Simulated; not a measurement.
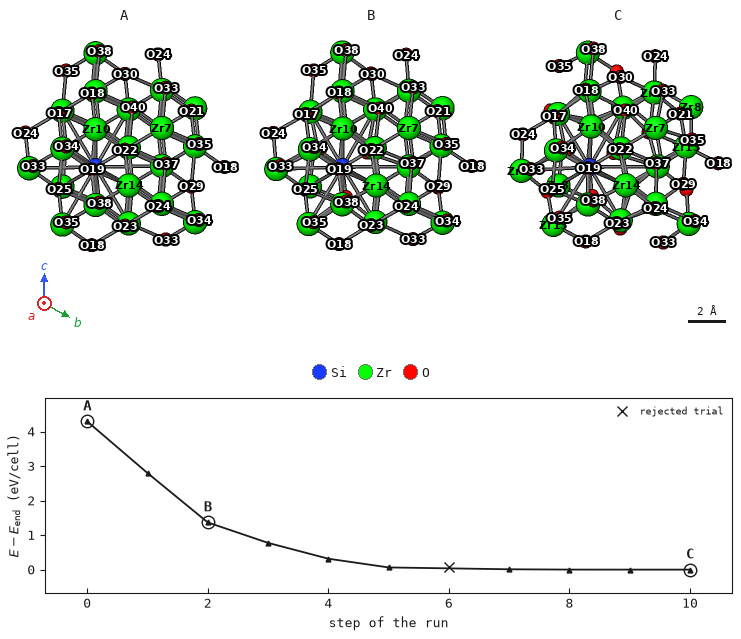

Frames of a relaxation of a defect cell of composition Zr15SiO32, marked on the history of the run. A ball-and-stick model of the atoms within 5.8 Å of the atom that moves most (axes of the cell of the calculation), seen along the a axis.

Case: Si on a Zr site (a), charge +0, atoms relaxed at the host's cell.

All numbers below come from DFT PBE, scalar-relativistic, plane waves, PAW. (plane-wave cutoff 420 eV; k-point mesh 2 × 2 × 2; occupations gaussian; smearing width 0.01 eV; mesh shifted by (0.5, 0.5, 0.5); no spin polarisation; atoms relaxed in a fixed cell; force threshold 0.025 eV/Å; at most 45 steps)

Q: What happens along the run?

A: The energy falls by 4.292 eV per cell of the calculation in 9 accepted moves (10 points after the start). Largest force component: 2.7 eV/Å at the start, 0.0012 eV/Å at the end. The line search rejected the trial step at point 6 of the run, counted from 0. The largest moves, 0.40 Å, are those of O atoms. By element the largest moves are O 0.40 Å, Zr 0.20 Å. Si stays in place. The cell stays as it was. Among the contacts that change: O–Zr 2.431 → 2.852 Å, O–Si 2.077 → 1.677 Å, O–Si 2.431 → 2.800 Å, O–Zr 2.431 → 2.145 Å. Bond angles that change, for instance: Zr–O–Zr 121.3° → 134.3°, Zr–O–Zr 109.1° → 119.9°, Zr–O–Zr 109.1° → 99.1°. From step 0 to 2: O atoms move most (0.34 Å), energy −2.925 eV per cell of the calculation. From step 2 to 10: O atoms move most (0.34 Å), energy −1.367 eV per cell of the calculation.

Time and hardware: a run of the PBE relaxation behind this (48 atoms in its input) needed 4.5 min (wall time) on 4 threads of Arm Neoverse V1, with a peak memory of 2.1 GiB. The command was `dft run input.yaml --threads 4 --pin off --max-ram 6144MiB --backend cpu --events-out ev --progress --plain --runs-dir out`. The machine was shared with other jobs. The program was a development build.
